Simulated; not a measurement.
## Energy of Al₂O₃ along a strain of the cell

System: Al₂O₃ (R-3, 10 atoms in the cell).
Method: DFT r2SCAN, scalar-relativistic, plane waves, PAW, no spin polarisation.

The 8 runs differ only in the geometry, by a strain of the cell at fixed fractional positions. Against run 5, the strain is εxx = η and εyy = η. The structure derives from a Materials Project entry.

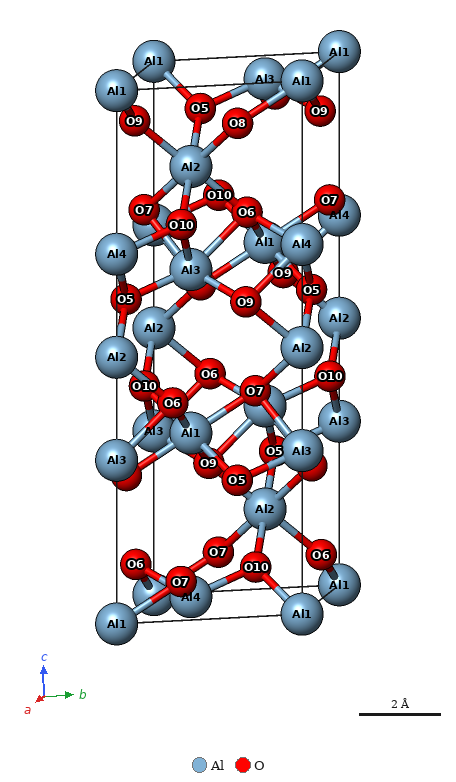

Figure 1. The structure of run 5 (ball-and-stick view of the cell 3 times as large as that of the calculation, set on its symmetry axes, seen slightly off an axis; atoms are numbered from 1 in the order of the input). An atom can appear more than once, as a periodic image.

**Input of run 5**
```yaml
crystal:
  lattice:
    - [2.4369370249, 1.4069662473, 4.4684474776]
    - [-2.4369370249, 1.4069662473, 4.4684474776]
    - [0.0, -2.8139324947, 4.4684474776]
  atoms:
    - { symbol: Al, position: [0.0, 0.0, 0.0] }
    - { symbol: Al, position: [0.5, 0.5, 0.5] }
    - { symbol: Al, position: [0.6932529985, 0.6932529985, 0.6932529985] }
    - { symbol: Al, position: [0.3067470015, 0.3067470015, 0.3067470015] }
    - { symbol: O, position: [0.3962785789, 0.1076569691, 0.7205899655] }
    - { symbol: O, position: [0.8923430309, 0.2794100345, 0.6037214211] }
    - { symbol: O, position: [0.2794100345, 0.6037214211, 0.8923430309] }
    - { symbol: O, position: [0.7205899655, 0.3962785789, 0.1076569691] }
    - { symbol: O, position: [0.1076569691, 0.7205899655, 0.3962785789] }
    - { symbol: O, position: [0.6037214211, 0.8923430309, 0.2794100345] }
basis:
  ecutwfc: 500
kpoints:
  mp_grid: { grid: [6, 6, 6] }
hamiltonian:
  xc: r2scan
scf:
  occupations: { method: gaussian, width: 0.05 }
output:
  forces: true
  stress: true
  eigenvalues: true
```

Command:
```bash
dft run input.yaml --threads 2 --pin off --max-ram 5120MiB --backend cpu --events-out ev --progress --plain --runs-dir out
```

Run 2 differs from it as follows:
```diff
-    - [2.4369370249, 1.4069662473, 4.4684474776]
-    - [-2.4369370249, 1.4069662473, 4.4684474776]
-    - [0.0, -2.8139324947, 4.4684474776]
+    - [2.2928816343, 1.3237958288, 4.4684474776]
+    - [-2.2928816343, 1.3237958288, 4.4684474776]
+    - [0.0, -2.6475916576, 4.4684474776]
```

**Results, with one run withheld**

```csv
run,strain parameter η (%),"free energy per atom, from the lowest run given (meV)",pressure (GPa),gap on the mesh (eV)
1,−7.3892,146.64,40.46,8.27
2,−5.9113,?,?,?
3,−4.4335,27.89,17.49,7.61
4,−2.9557,0.61,8.14,7.26
5,0.0000,0.00,−7.06,6.46
6,1.4778,23.11,−13.19,6.01
7,2.9557,59.71,−18.47,5.56
8,4.4335,108.40,−23.01,5.14
```

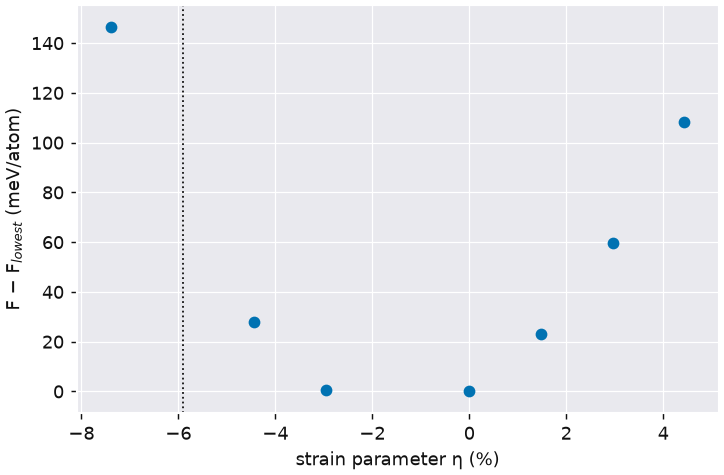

Figure 2. Free energy per atom of the runs given; the dotted line marks run 2.

What should run 2 give?

A cubic polynomial in the coordinate, fitted to the 7 runs given, misses them by at most 0.20 meV per atom. With x = η + 0.8445, it reads F = −6.805 + 4.7824 x + 3.7106 x² − 0.091911 x³ (meV per atom). At run 2 it gives 76.18 meV per atom, and the run itself gives 75.81. The fit has its minimum at η = −1.4742 %. The gap on the mesh goes, without turning, from 8.27 eV in run 1 to 5.14 eV in run 8; run 2 has 7.95 eV. These are gaps of this functional on this mesh, which can miss the band edges; they aren't the measured gap.

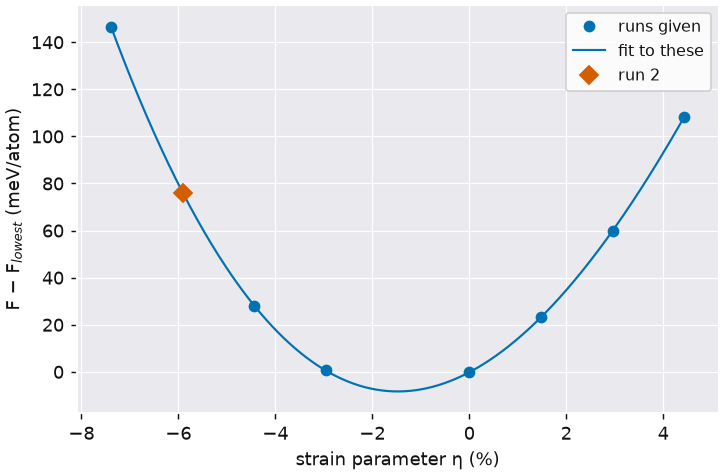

Figure 3. The fit and the withheld run.

**Output, shortened to warnings, some set-up lines, iterations and results (run 2)**
```
Basis set: ecut = 500 eV, 2093 PW (Γ), exchange–correlation on 160×160×160 points (64 copies of the dense FFT grid, shifted against one another)
Symmetry: 6 space group operations
k-points: 40 of 216
Initial density: superposition of atomic densities (neutral atoms: chi_scale 0, normalization atom), corrected by the library's trained network
[...]
SCF iter   1: F=—  HF=-5588.387708 eV  |F-HF|=—  |Δ(HF+E_count)|=         —  Δρ=7.73e-3  dr2=4.33e-2  dr2_τ=8.14e-1  ethr=1.77e-3  ⟨swp⟩=8.4  Hψ=8091  notcnv=0  defer=21
SCF iter   2: F=—  HF=-5589.004302 eV  |F-HF|=—  |Δ(HF+E_count)|=   6.17e-1  Δρ=6.03e-3  dr2=2.31e-2  dr2_τ=9.21e-4  ethr=9.01e-5  ⟨swp⟩=3.1  Hψ=3165  notcnv=0  defer=139
SCF iter   3: F=—  HF=-5589.003012 eV  |F-HF|=—  |Δ(HF+E_count)|=   1.29e-3  Δρ=3.87e-3  dr2=1.01e-2  dr2_τ=7.00e-4  ethr=4.82e-5  ⟨swp⟩=2.2  Hψ=2422  notcnv=0  defer=99
SCF iter   4: F=—  HF=-5589.000951 eV  |F-HF|=—  |Δ(HF+E_count)|=   2.06e-3  Δρ=3.69e-4  dr2=3.66e-5  dr2_τ=7.69e-5  ethr=2.11e-5  ⟨swp⟩=2.0  Hψ=2275  notcnv=0  defer=99
SCF iter   5: F=—  HF=-5589.000950 eV  |F-HF|=—  |Δ(HF+E_count)|=   1.00e-6  Δρ=1.09e-4  dr2=5.81e-6  dr2_τ=6.82e-7  ethr=7.62e-8  ⟨swp⟩=2.0  Hψ=2216  notcnv=0  defer=99
SCF iter   6: F=—  HF=-5589.000951 eV  |F-HF|=—  |Δ(HF+E_count)|=   4.01e-7  Δρ=3.41e-5  dr2=9.39e-7  dr2_τ=5.51e-8  ethr=1.21e-8  ⟨swp⟩=2.6  Hψ=2110  notcnv=0  defer=99
SCF iter   7: F=—  HF=-5589.000950 eV  |F-HF|=—  |Δ(HF+E_count)|=   1.43e-7  Δρ=1.07e-5  dr2=1.22e-7  dr2_τ=2.75e-9  ethr=1.96e-9  ⟨swp⟩=2.1  Hψ=2185  notcnv=0  defer=99
SCF iter   8: F=-5589.000950 eV  HF=-5589.000950 eV  |F-HF|=2.48e-10  |Δ(HF+E_count)|=   2.70e-8  Δρ=7.83e-7  dr2=4.04e-10  dr2_τ=9.37e-11  ethr=2.08e-10  ⟨swp⟩=10.6  Hψ=5742 …
SCF 1 converged in 8 iterations: F = -5589.000950 eV  dr2 = 4.04e-10
SCF converged after 8 iterations
Free energy (F): -5589.000950 eV
Harris-Foulkes:  -5589.000950 eV  (|F-HF|=2.48e-10)
Internal energy: -5589.000950 eV  (E = F + TS)
E sigma→0 (E₀):  -5589.000950 eV
Fermi energy:    11.775880 eV
--- Per-component energies (eV) ---
  E_band       = 40.095552
  E_kinetic    = 1214.075524
  E_local      = -2083.092140  (includes V_loc(G=0)·N_el)
  E_nonlocal   = 322.957278
  E_hartree    = 785.145044
  E_xc         = -606.878435
  E_vxc        = -786.222870  (∫ρ·V_xc dr)
  E_paw        = -2860.655708  (= ΣΔE_a)
  E_vpaw       = -245.346832  (= ΣTr[D̂ρ^β])
  E_aug_tail   = 0.006618  (compensation charges beyond the density's cutoff)
  E_vtau       = 47.427536  (kinetic-family band-sum trace: ∫τ·v_τ [+ j·A + Jᵃ·Aᵃ] dr)
  E_ewald      = -2360.127055
  E_core_change = -0.432078  (= ΣΔE_core)
  E_smearing   = -0.000000  (= −TS)
  E_closure    = 0.000000  (closes the sum)
  Σ components = -5589.000950   (vs F -5589.000950, Δ=0.00e0)
--- Forces (eV/Å), atoms counted from 1 ---
  atom   1  Al    -0.00000000     0.00000000     0.00000000
  atom   2  Al     0.00000000     0.00000000    -0.00000000
  atom   3  Al     0.00000000     0.00000000    -0.48798995
  atom   4  Al     0.00000000    -0.00000000     0.48798995
  atom   5  O     -0.14848236    -0.39269066     0.49413357
  atom   6  O      0.26583890    -0.32493483    -0.49413357
  atom   7  O     -0.41432127    -0.06775583    -0.49413357
  atom   8  O      0.41432127     0.06775583     0.49413357
  atom   9  O     -0.26583890     0.32493483     0.49413357
  atom  10  O      0.14848236     0.39269066    -0.49413357
  max |Σ_I F_I| component: 1.11e-16 eV/Å
--- Stress (GPa, compression-positive) ---
       36.965758       0.000022      -0.000000
       -0.000022      36.965758       0.000000
        0.000000       0.000000      10.675701
  P = ⅓ Tr σ = 28.2024 GPa (282.024 kbar)
```

Cost: 8 timed runs behind this (r2SCAN single point; inputs of 10 atoms) took 10 to 11 s of wall time each (median 11 s), on 2 threads of Arm Neoverse V1. The hosts were shared, so the times are rough. The program was a development build.
